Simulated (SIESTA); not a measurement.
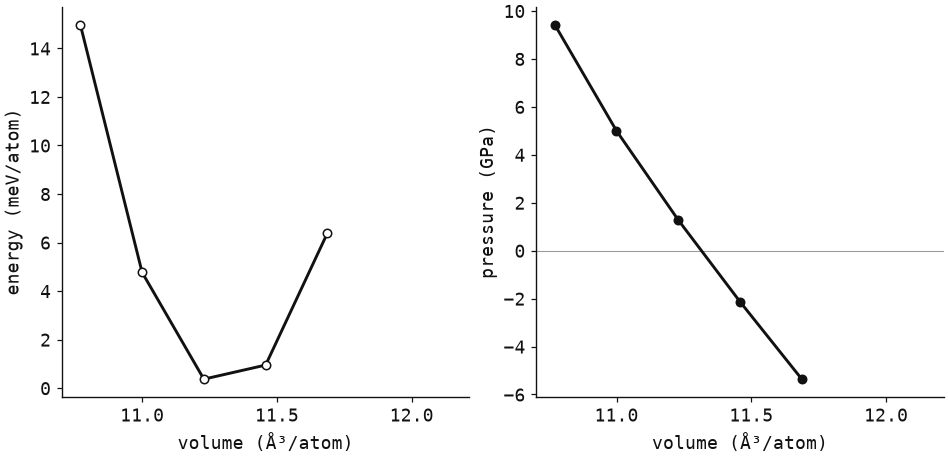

Plotted: energy and pressure against volume for Cu, space group I4/mmm (No. 139).

Cell as given: a = 2.461 Å, b = 2.461 Å, c = 2.461 Å, α = 108.22°, β = 108.22°, γ = 112.01°; 1 atom.

Method: DFT in numerical atomic orbitals with pseudopotentials, no spin polarisation; energies at scaled volumes of the given cell, shape and fractions fixed, counted from the fit's minimum, third-order Birch-Murnaghan fit (SIESTA 5.4.2). Level: PBEsol.

k mesh 13×13×13; occupations Fermi–Dirac; smearing width 0.05 eV; potentials PseudoDojo 0.4 standard, converted to PSML, two zetas on semicore shells; program settings basis DZP, mesh cutoff 800 Ry.

The points at volume 11.92 Å³/atom and 12.15 Å³/atom are left out of the plot. What values does the calculation give there?

```tsv
volume (Å³/atom)	energy (meV/atom)	pressure (GPa)
11.92	15.97	-8.02
12.15	29.26	-10.37
```

Limits of the calculation: mulliken charges mean little with such far-reaching orbitals; short basis over semicore shells; the atomic fractions, and in a volume scan the shape, are frozen while scaling, which makes layered, chain and framework solids too stiff.

The PBEsol equation of state behind this took 2.5 min of wall time on one thread of Arm Neoverse V2. The host was shared, so the time is rough.
